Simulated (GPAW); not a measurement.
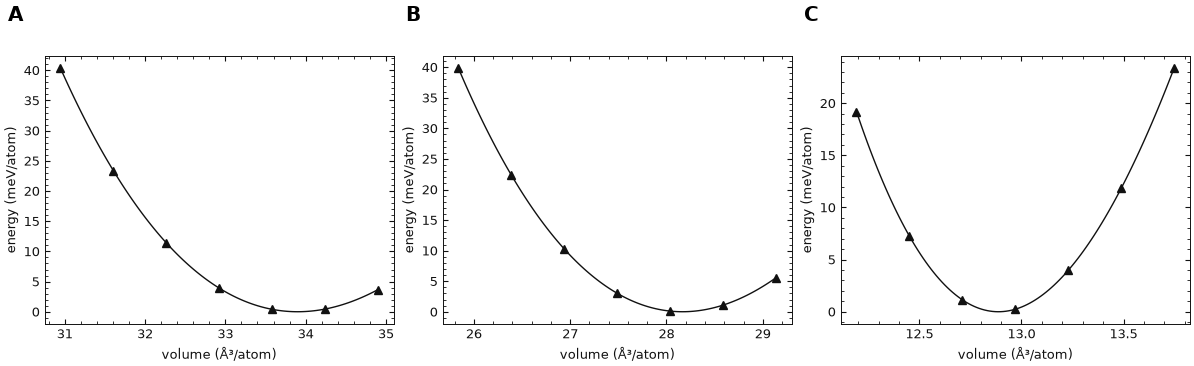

Each panel shows the energy against volume for one of these solids: CdO, Fm-3m (No. 225); CdTe, F-43m (No. 216); InAs, F-43m (No. 216).

Method: PAW DFT in plane waves, on a grid or in atomic orbitals, no spin polarisation; energies at scaled volumes of the given cell, shape and fractions fixed, counted from the fit's minimum, third-order Birch-Murnaghan fit (GPAW 26.7.0). Level: WC.

Match the panels to the solids.

A is CdTe (energy from 0.40 meV/atom to 40.36 meV/atom, V0 33.9 Å³/atom, B0 42.1 GPa); B is InAs (energy from 0.10 meV/atom to 39.85 meV/atom, V0 28.17 Å³/atom, B0 56.6 GPa); C is CdO (energy from 0.23 meV/atom to 23.36 meV/atom, V0 12.89 Å³/atom, B0 147 GPa).

Timing: 3 timed runs behind this (WC equation of state) took 36 s to 2.4 min of wall time each, on one thread of Intel Xeon 6975P-C (Granite Rapids) or Intel Xeon Platinum 8375C (Ice Lake). Shared hosts.
